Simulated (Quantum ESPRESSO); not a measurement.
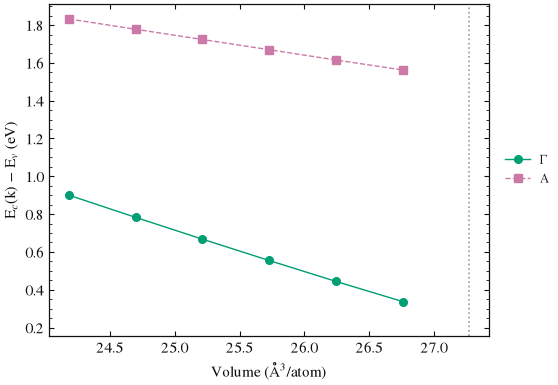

Lowest conduction level at each named k point, counted from the valence-band top at Γ. One run is left out (dotted line).

System: wurtzite InP, space group P6_3mc, 4 atoms in the cell. The cell is scaled at fixed shape and fractional positions. At 25.73 Å³/atom, a = 4.168 Å, c = 6.840 Å (hexagonal axes). Computed with Quantum ESPRESSO 7.5: PBEsol, PseudoDojo 0.4.1 SR PBEsol standard, no spin polarisation, no spin-orbit coupling, 7×7×4 k mesh, 952 eV cutoff.

```csv
volume,Γ (eV),A (eV),pressure (GPa)
24.18 Å³/atom,0.90,1.83,3.7
24.70 Å³/atom,0.78,1.78,2.0
25.21 Å³/atom,0.67,1.72,0.5
25.73 Å³/atom,0.55,1.67,−0.8
26.24 Å³/atom,0.44,1.62,−2.0
26.76 Å³/atom,0.34,1.56,−3.0
```

**What does the missing run, at 27.27 Å³/atom, give?**

Fits through the other points against the logarithm of the volume give 0.23 eV at Γ and 1.51 eV at A (straight lines). The run itself gives 0.23 and 1.51 eV, within 0.01 eV of the estimates.

**Which of these conduction levels is lowest, and does that change?**

The lowest is the one at Γ, over the whole range, so among these points the gap stays direct.

Spin-orbit coupling is left out, which matters for In. LDA, GGA and most meta-GGA functionals understate gaps. The usual form of InP is zincblende.

Wall times with 4 atoms in the input: PBEsol single point (6 runs), 82 to 90 s each on one thread of Arm Neoverse V1; PBEsol band structure, 2.4 min on one thread of Intel Xeon 6975P-C (Granite Rapids). This isn't a like-for-like benchmark. The hosts were shared with other jobs.
